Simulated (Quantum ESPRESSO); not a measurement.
# Sb (P6_3/mmc) in Quantum ESPRESSO: a series of runs

The runs below take Sb through band structure, single point, equation of state, with LDA, r2SCAN.

Program: Quantum ESPRESSO 7.5. These are calculated values, not measurements. Logs are shortened: lines on timing, memory, paths and dates and some standing lists are left out, and cuts for length are marked.

## 1. Starting point

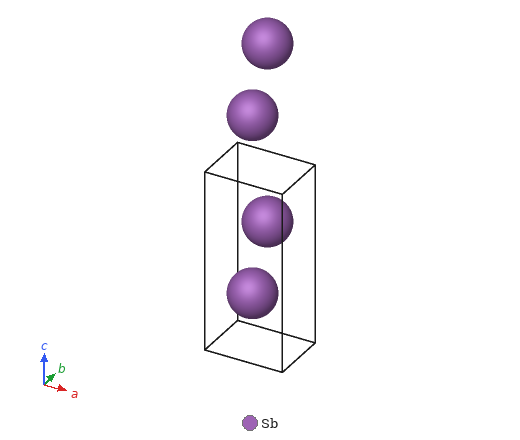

The structure, seen slightly off an axis (antimony purple).

This isn't the form of Sb at room conditions, which is rhombohedral.

## 2. Band structure, LDA

pw.in

```
&CONTROL
  calculation = 'scf'
  prefix = 'pwscf'
  outdir = './tmp'
  pseudo_dir = './pseudo'
  tprnfor = .true.
  tstress = .true.
  disk_io = 'low'
/
&SYSTEM
  ibrav = 0
  celldm(1) = 8
  nat = 2
  ntyp = 1
  ecutwfc = 45
  ecutrho = 360
  nbnd = 22
  occupations = 'smearing'
  smearing = 'fd'
  degauss = 0.00367493
/
&ELECTRONS
  conv_thr = 4d-10
  electron_maxstep = 120
  mixing_beta = 0.5
/
ATOMIC_SPECIES
Sb   121.7600 sb_lda_v1.4.uspp.F.UPF
CELL_PARAMETERS alat
  0.7923934434166   0.0000000000000   0.0000000000000
 -0.3961967217083   0.6862328517848   0.0000000000000
  0.0000000000000   0.0000000000000   1.2921381857756
ATOMIC_POSITIONS crystal
Sb     0.6666666667    0.3333333333    0.7500000000
Sb     0.3333333333    0.6666666667    0.2500000000
K_POINTS automatic
9 9 5 0 0 0
```

bands.in

```
&CONTROL
  calculation = 'bands'
  prefix = 'pwscf'
  outdir = './tmp'
  pseudo_dir = './pseudo'
  disk_io = 'low'
  verbosity = 'high'
/
&SYSTEM
  ibrav = 0
  celldm(1) = 8
  nat = 2
  ntyp = 1
  ecutwfc = 45
  ecutrho = 360
  nbnd = 22
  occupations = 'smearing'
  smearing = 'fd'
  degauss = 0.00367493
/
&ELECTRONS
  conv_thr = 1d-08
  electron_maxstep = 120
  mixing_beta = 0.5
  diago_full_acc = .true.
  startingwfc = 'random'
/
ATOMIC_SPECIES
Sb   121.7600 sb_lda_v1.4.uspp.F.UPF
CELL_PARAMETERS alat
  0.7923934434166   0.0000000000000   0.0000000000000
 -0.3961967217083   0.6862328517848   0.0000000000000
  0.0000000000000   0.0000000000000   1.2921381857756
ATOMIC_POSITIONS crystal
Sb     0.6666666667    0.3333333333    0.7500000000
Sb     0.3333333333    0.6666666667    0.2500000000
K_POINTS crystal
60
 0.0000000000  0.0000000000  0.0000000000 1
 0.0625000000  0.0000000000  0.0000000000 1
 0.1250000000  0.0000000000  0.0000000000 1
 0.1875000000  0.0000000000  0.0000000000 1
 0.2500000000  0.0000000000  0.0000000000 1
 0.3125000000  0.0000000000  0.0000000000 1
 0.3750000000  0.0000000000  0.0000000000 1
 0.4375000000  0.0000000000  0.0000000000 1
 0.5000000000  0.0000000000  0.0000000000 1
 0.4583333333  0.0833333333  0.0000000000 1
 0.4166666667  0.1666666667  0.0000000000 1
 0.3750000000  0.2500000000  0.0000000000 1
 0.3333333333  0.3333333333  0.0000000000 1
 0.2962962963  0.2962962963  0.0000000000 1
 0.2592592593  0.2592592593  0.0000000000 1
 0.2222222222  0.2222222222  0.0000000000 1
 0.1851851852  0.1851851852  0.0000000000 1
 0.1481481481  0.1481481481  0.0000000000 1
 0.1111111111  0.1111111111  0.0000000000 1
 0.0740740741  0.0740740741  0.0000000000 1
 0.0370370370  0.0370370370  0.0000000000 1
 0.0000000000  0.0000000000  0.0000000000 1
 0.0000000000  0.0000000000  0.1250000000 1
 0.0000000000  0.0000000000  0.2500000000 1
 0.0000000000  0.0000000000  0.3750000000 1
 0.0000000000  0.0000000000  0.5000000000 1
 0.0625000000  0.0000000000  0.5000000000 1
 0.1250000000  0.0000000000  0.5000000000 1
 0.1875000000  0.0000000000  0.5000000000 1
 0.2500000000  0.0000000000  0.5000000000 1
 0.3125000000  0.0000000000  0.5000000000 1
 0.3750000000  0.0000000000  0.5000000000 1
 0.4375000000  0.0000000000  0.5000000000 1
 0.5000000000  0.0000000000  0.5000000000 1
 0.4666666667  0.0666666667  0.5000000000 1
 0.4333333333  0.1333333333  0.5000000000 1
 0.4000000000  0.2000000000  0.5000000000 1
 0.3666666667  0.2666666667  0.5000000000 1
 0.3333333333  0.3333333333  0.5000000000 1
 0.3000000000  0.3000000000  0.5000000000 1
 0.2666666667  0.2666666667  0.5000000000 1
 0.2333333333  0.2333333333  0.5000000000 1
 0.2000000000  0.2000000000  0.5000000000 1
 0.1666666667  0.1666666667  0.5000000000 1
 0.1333333333  0.1333333333  0.5000000000 1
 0.1000000000  0.1000000000  0.5000000000 1
 0.0666666667  0.0666666667  0.5000000000 1
 0.0333333333  0.0333333333  0.5000000000 1
 0.0000000000  0.0000000000  0.5000000000 1
 0.5000000000  0.0000000000  0.5000000000 1
 0.5000000000  0.0000000000  0.4000000000 1
 0.5000000000  0.0000000000  0.3000000000 1
 0.5000000000  0.0000000000  0.2000000000 1
 0.5000000000  0.0000000000  0.1000000000 1
 0.5000000000  0.0000000000  0.0000000000 1
 0.3333333333  0.3333333333  0.0000000000 1
 0.3333333333  0.3333333333  0.1250000000 1
 0.3333333333  0.3333333333  0.2500000000 1
 0.3333333333  0.3333333333  0.3750000000 1
 0.3333333333  0.3333333333  0.5000000000 1
```

Potentials or basis: GBRV 1.5 LDA.

Command:

```console
$ OMP_NUM_THREADS=1 mpirun -n 2 pw.x -nk 2 -in pw.in > pw.out
$ OMP_NUM_THREADS=1 mpirun -n 2 pw.x -nk 2 -in bands.in > bands.out
```

pw.out:

```text
This program is part of the open-source Quantum ESPRESSO suite
     for quantum simulation of materials; please cite
         "P. Giannozzi et al., J. Phys.:Condens. Matter 21 395502 (2009);
         "P. Giannozzi et al., J. Phys.:Condens. Matter 29 465901 (2017);
         "P. Giannozzi et al., J. Chem. Phys. 152 154105 (2020);
     in publications or presentations arising from this work. More details at

     Message from routine setup:
     using ibrav=0 with symmetry is DISCOURAGED, use correct ibrav instead

     K-points division:     npool     =       2
     Subspace diagonalization in iterative solution of the eigenvalue problem:
     a serial algorithm will be used

     G-vector sticks info
     --------------------
     sticks:   dense  smooth     PW     G-vecs:    dense   smooth      PW
     Sum        1003     499    151                41529    14643    2539

     Using Slab Decomposition

     bravais-lattice index     =            0
     lattice parameter (alat)  =       8.0000  a.u.
     unit-cell volume          =     359.7421 (a.u.)^3
     number of atoms/cell      =            2
     number of atomic types    =            1
     number of electrons       =        30.00
     number of Kohn-Sham states=           22
     kinetic-energy cutoff     =      45.0000  Ry
     charge density cutoff     =     360.0000  Ry
     scf convergence threshold =      4.0E-10
     mixing beta               =       0.5000
     number of iterations used =            8  plain     mixing
     Exchange-correlation=  SLA  PZ   NOGX NOGC
                           (   1   1   0   0   0   0   0)

     celldm(1)=   8.000000  celldm(2)=   0.000000  celldm(3)=   0.000000
     celldm(4)=   0.000000  celldm(5)=   0.000000  celldm(6)=   0.000000

     crystal axes: (cart. coord. in units of alat)
               a(1) = (   0.792393   0.000000   0.000000 )
               a(2) = (  -0.396197   0.686233   0.000000 )
               a(3) = (   0.000000   0.000000   1.292138 )

     reciprocal axes: (cart. coord. in units 2 pi/alat)
               b(1) = (  1.261999  0.728616 -0.000000 )
               b(2) = (  0.000000  1.457231  0.000000 )
               b(3) = (  0.000000 -0.000000  0.773911 )

     PseudoPot. # 1 for Sb read from file:
     sb_lda_v1.4.uspp.F.UPF
     Pseudo is Ultrasoft + core correction, Zval = 15.0
     Generated by new atomic code, or converted to UPF format
     Using radial grid of  891 points,  6 beta functions with:
                l(1) =   0
                l(2) =   0
                l(3) =   1
                l(4) =   1
                l(5) =   2
                l(6) =   2
     Q(r) pseudized with  8 coefficients,  rinner =    1.350   1.350   1.350
                                                       1.350   1.350

     atomic species   valence    mass     pseudopotential
     Sb               15.00   121.76000     Sb( 1.00)

     24 Sym. Ops., with inversion, found (12 have fractional translation)

   Cartesian axes

     site n.     atom                  positions (alat units)
         1        Sb     tau(   1) = (   0.3961967   0.2287443   0.9691036  )
         2        Sb     tau(   2) = (  -0.0000000   0.4574886   0.3230345  )

     number of k points=    36  Fermi-Dirac smearing, width (Ry)=  0.0037
                       cart. coord. in units 2pi/alat
        k(    1) = (   0.0000000   0.0000000   0.0000000), wk =   0.0049383
        k(    2) = (   0.0000000   0.0000000   0.1547822), wk =   0.0098765
        k(    3) = (   0.0000000   0.0000000   0.3095644), wk =   0.0098765
        k(    4) = (   0.0000000   0.1619146   0.0000000), wk =   0.0296296
        k(    5) = (   0.0000000   0.1619146   0.1547822), wk =   0.0592593
        k(    6) = (   0.0000000   0.1619146   0.3095644), wk =   0.0592593
[... 28 lines left out ...]
        k(   35) = (   0.4206664   0.7286157   0.1547822), wk =   0.0197531
        k(   36) = (   0.4206664   0.7286157   0.3095644), wk =   0.0197531

     Dense  grid:    41529 G-vectors     FFT dimensions: (  40,  40,  64)

     Smooth grid:    14643 G-vectors     FFT dimensions: (  27,  27,  48)

     Check: negative core charge=   -0.000003

     Initial potential from superposition of free atoms

     starting charge      28.0000, renormalised to      30.0000
     Starting wfcs are   18 randomized atomic wfcs +    4 random wfcs

     Self-consistent Calculation

     iteration #  1     ecut=    45.00 Ry     beta= 0.50
     Davidson diagonalization with overlap
     ethr =  1.00E-02,  avg # of iterations =  5.8

     total energy              =    -368.69987311 Ry
     estimated scf accuracy    <       2.01262140 Ry

     iteration #  2     ecut=    45.00 Ry     beta= 0.50
     Davidson diagonalization with overlap
     ethr =  6.71E-03,  avg # of iterations =  2.0

     total energy              =    -369.09923575 Ry
     estimated scf accuracy    <       0.02283281 Ry

     iteration #  3     ecut=    45.00 Ry     beta= 0.50
     Davidson diagonalization with overlap
     ethr =  7.61E-05,  avg # of iterations =  3.9
[... 22 lines left out ...]
     total energy              =    -369.10094398 Ry
     estimated scf accuracy    <       0.00000004 Ry

     iteration #  7     ecut=    45.00 Ry     beta= 0.50
     Davidson diagonalization with overlap
     ethr =  1.24E-10,  avg # of iterations =  2.0

     total energy              =    -369.10094400 Ry
     estimated scf accuracy    <          5.4E-09 Ry

     iteration #  8     ecut=    45.00 Ry     beta= 0.50
     Davidson diagonalization with overlap
     ethr =  1.79E-11,  avg # of iterations =  2.0

     End of self-consistent calculation

          k = 0.0000 0.0000 0.0000 (  1811 PWs)   bands (ev):

   -17.5014 -17.4920 -17.4826 -17.4826 -17.4782 -17.4782 -17.4732 -17.4732
   -17.4205 -17.4205  -1.3660   2.4211   5.8283  15.2142  15.2142  16.8380
    16.8380  17.0587  19.6421  20.9886  22.1660  22.1662

          k = 0.0000 0.0000 0.1548 (  1834 PWs)   bands (ev):

   -17.5005 -17.4929 -17.4879 -17.4879 -17.4807 -17.4807 -17.4625 -17.4625
   -17.4236 -17.4236  -1.1666   1.6135   7.0398  15.3111  15.3604  15.3604
    16.6893  16.6893  19.7983  21.2712  21.7959  21.7960

          k = 0.0000 0.0000 0.3096 (  1846 PWs)   bands (ev):

   -17.4979 -17.4950 -17.4897 -17.4897 -17.4861 -17.4861 -17.4465 -17.4465
   -17.4326 -17.4326  -0.5727   0.3915   9.4559  12.3340  15.7585  15.7585
    16.2746  16.2746  20.2699  21.0526  21.6244  21.6245
[... 187 lines left out ...]
          k = 0.4207 0.7286 0.1548 (  1830 PWs)   bands (ev):

   -17.5077 -17.4878 -17.4878 -17.4526 -17.4526 -17.4476 -17.4361 -17.4309
   -17.4231 -17.4231   3.5002   3.5002   7.4189   8.4286   8.4286  10.0214
    12.3574  12.3574  16.3495  22.5094  22.5094  24.2640

          k = 0.4207 0.7286 0.3096 (  1848 PWs)   bands (ev):

   -17.4993 -17.4993 -17.4842 -17.4550 -17.4440 -17.4438 -17.4438 -17.4397
   -17.4204 -17.4204   3.6719   3.6719   7.5222   7.5222   8.0146   8.9426
    14.2654  14.2654  18.5297  19.9153  19.9153  21.2955

     the Fermi energy is    11.5768 ev

!    total energy              =    -369.10094400 Ry
     estimated scf accuracy    <          2.7E-10 Ry
     smearing contrib. (-TS)   =      -0.00086963 Ry
     internal energy E=F+TS    =    -369.10007437 Ry

     The total energy is F=E-TS. E is the sum of the following terms:
     one-electron contribution =    -141.05747949 Ry
     hartree contribution      =      88.99034197 Ry
     xc contribution           =     -86.79295272 Ry
     ewald contribution        =    -230.23998413 Ry

     convergence has been achieved in   8 iterations

     Forces acting on atoms (cartesian axes, Ry/au):

     atom    1 type  1   force =     0.00000000    0.00000000    0.00000000
     atom    2 type  1   force =     0.00000000    0.00000000    0.00000000

     Total force =     0.000000     Total SCF correction =     0.000000

     Computing stress (Cartesian axis) and pressure

          total   stress  (Ry/bohr**3)                   (kbar)     P=      -28.29
  -0.00018336   0.00000000  -0.00000000          -26.97        0.00       -0.00
   0.00000000  -0.00018336  -0.00000000            0.00      -26.97       -0.00
   0.00000000   0.00000000  -0.00021032            0.00        0.00      -30.94

=------------------------------------------------------------------------------=
   JOB DONE.
=------------------------------------------------------------------------------=
```

It took 30 s on 2 MPI ranks of Arm Neoverse V1, shared host; peak memory 0.26 GiB.

Results:

* Free energy: -5021.8742 eV
* Pressure: -2.8 GPa
* Band gap on the k mesh: none (metal or under the smearing width)

Stress tensor (GPa, compression positive):
```
-2.70  0.00  0.00
 0.00 -2.70  0.00
 0.00  0.00 -3.09
```

Levels at the corners of the path, in eV from the Fermi level:
```
point  band 10  band 11  band 12  band 13  band 14  band 15  band 16  band 17  band 18  band 19
    Γ   -29.00   -12.94    -9.16    -5.75     3.64     3.64     5.26     5.26     5.48     8.07
    M   -28.98    -9.38    -8.07    -4.28    -2.98    -2.18    -0.02     0.45     3.72     4.70
    K   -29.00    -8.17    -8.17    -4.36    -2.10    -2.10    -0.95    -0.67    -0.67     3.80
    Γ   -29.00   -12.94    -9.16    -5.75     3.64     3.64     5.26     5.26     5.48     8.07
    A   -29.02   -11.71   -11.71    -0.72    -0.72     4.44     4.44     4.44     4.44     9.05
    L   -28.98    -8.51    -8.51    -5.25    -5.25     1.69     1.69     1.87     1.87     6.09
    H   -29.00    -7.87    -7.87    -4.18    -4.18    -3.13    -3.13     3.09     3.09     7.85
    A   -29.02   -11.71   -11.71    -0.72    -0.72     4.44     4.44     4.44     4.44     9.05
    L   -28.98    -8.51    -8.51    -5.25    -5.25     1.69     1.69     1.87     1.87     6.09
    M   -28.98    -9.38    -8.07    -4.28    -2.98    -2.18    -0.02     0.45     3.72     4.70
    K   -29.00    -8.17    -8.17    -4.36    -2.10    -2.10    -0.95    -0.67    -0.67     3.80
    H   -29.00    -7.87    -7.87    -4.18    -4.18    -3.13    -3.13     3.09     3.09     7.85
```

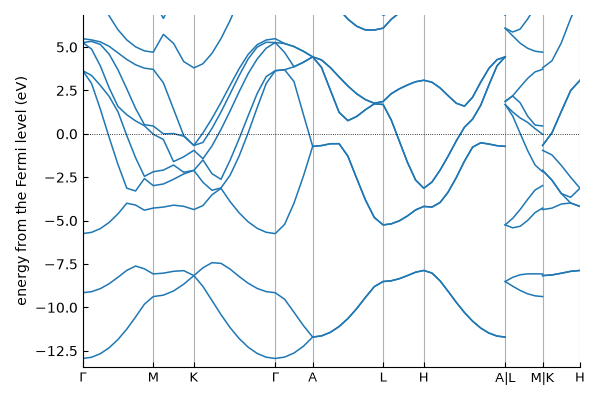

Bands along the path. Deeper bands lie below the picture.

Caveat: spin-orbit coupling is left out, which moves the levels of the heavy elements.

[end of part 1 of 2]
